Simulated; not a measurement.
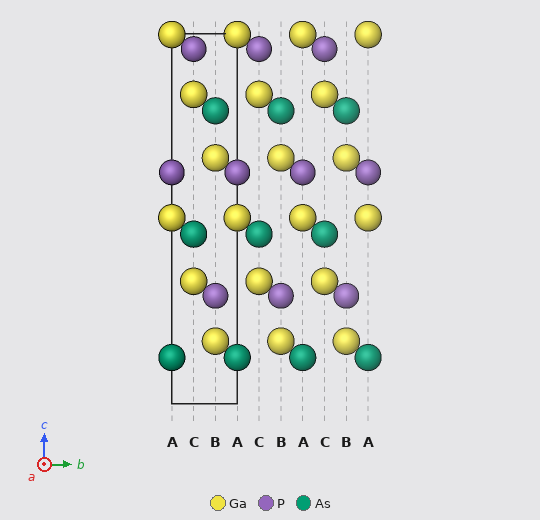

Projection along an edge of the hexagonal mesh, stacking direction c upwards. The dashed lines mark the three columns A (0, 0), B (1/3, 2/3) and C (2/3, 1/3). The sequence starts with the first layer at or above the cell's origin.

Ga2AsP. Coordinates: the input geometry of an electronic-structure calculation (not necessarily at equilibrium).

### List the layers of one repeat.

As(A) – Ga(B) – P(B) – Ga(C) – As(C) – Ga(A) – P(A) – Ga(B) – As(B) – Ga(C) – P(C) – Ga(A) (twelve layers in 19.25 Å).

### How are the As and P layers alone stacked?

As and P layers alone: ABCABC, the cubic close-packed type.

### Which positions between or in the As and P layers do the other atoms fill?

Ga: six tetrahedral sites, counted in one hexagonal cell.

The PBE single point behind this (16 atoms in its input) took 13 s of wall time on 4 threads (processor not recorded). The program was a development build.
